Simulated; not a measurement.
# MnS: what the fields show

```
Mn S
1.0
     4.03112    0.00000    0.00000
    -2.01556    3.49105    0.00000
     0.00000    0.00000    6.46692
Mn S
2 2
Cartesian
  2.0156 1.1637 3.2260
  0.0000 2.3274 6.4594
  0.0000 2.3274 4.0493
  2.0156 1.1637 0.8158
```

Space group P6₃mc; a cell that goes back to a database of computed crystals (as listed there, or changed since), not necessarily the ambient phase; computed pressure about −6 GPa in this cell; the SCF solution may not be the lowest one; the program warned that another magnetic order may lie lower; spin-polarised.

These are results of Kohn-Sham DFT of a periodic cell, LDA, built-in PAW, not measurements.

In a PAW calculation such maps are meaningful between the atoms, not at the nuclei.

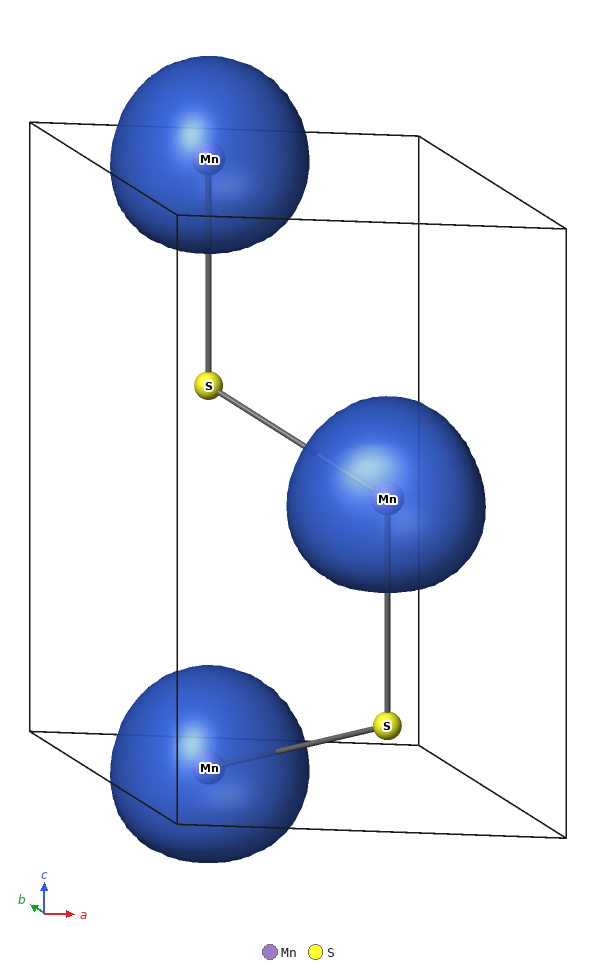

Figure 1. Isosurface of the spin density at +0.15 e/Å³ (blue), seen slightly off an axis. Sticks mark near contacts.

Where is the spin, and how is it ordered?

The largest spin moments sit on Mn: +4.1 μB (×2) in one cell of 4 atoms, with smaller moments on S (up to +0.14 μB): parallel main moments (a ferromagnetic arrangement) in this solution. The cell of the calculation (4 atoms) carries 9.9 μB of net spin moment.

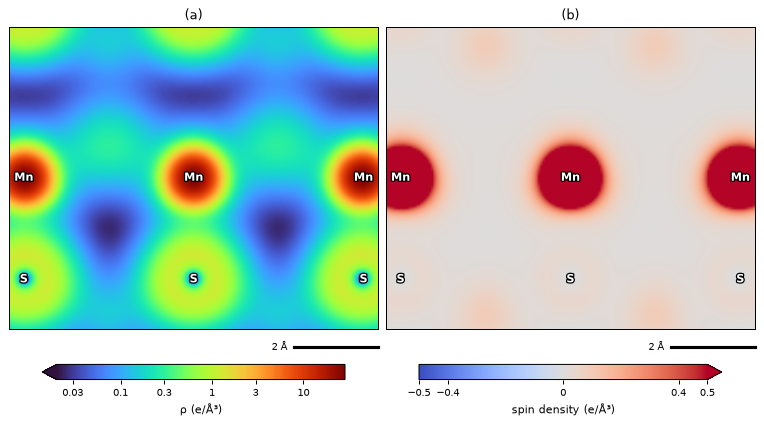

Figure 2. (a) valence electron density; (b) magnetisation density (up minus down) on the (010) plane of the conventional cell.

Interpret the plot.

Atoms in the plane: Mn and S.
Mn–S (2.41 Å): the density is about 0.46 e/Å³ at the midpoint.
Between the atoms the lowest density in this plane is 0.03 e/Å³.

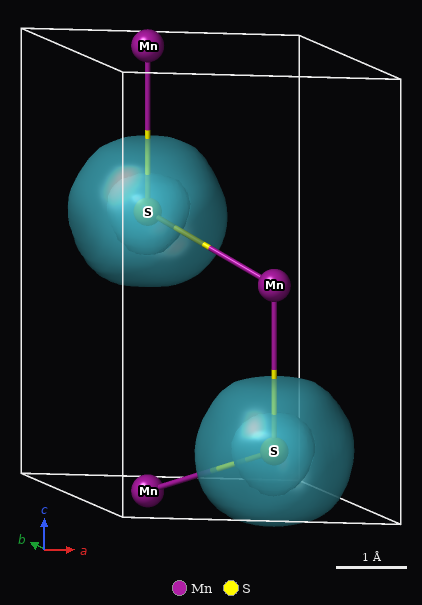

Figure 3. Isosurface of the ELF at 0.75 (cyan), seen slightly off an axis. Core shells and regions of very low density are left out. Sticks mark near contacts.

What do the ELF domains correspond to?

The surface consists of two regions wrapped around S (the valence shell of each), counted in one cell of 4 atoms. Any copies at cell faces, edges or corners count once. Profiles from the grid: Mn–S (2.41 Å): the ELF peaks at about 0.90 in the valence shell of S, 0.9 Å from its nucleus, and is about 0.50 at the midpoint. Mn–S (2.47 Å): the ELF peaks at about 0.90 in the valence shell of S, 0.8 Å from its nucleus, and is about 0.50 at the midpoint.

Run time: the LDA single point behind this (4 atoms in its input) took 20 s (wall time) on 2 threads of Intel Xeon at 2.5 GHz (Skylake/Cascade Lake), with a peak memory of 0.44 GiB. Launch command: `dft run input.yaml --threads 2 --pin off --max-ram 5632MiB --backend cpu --events-out ev --progress --plain --runs-dir out`. The host was shared, so the time is rough. The program was a development build.
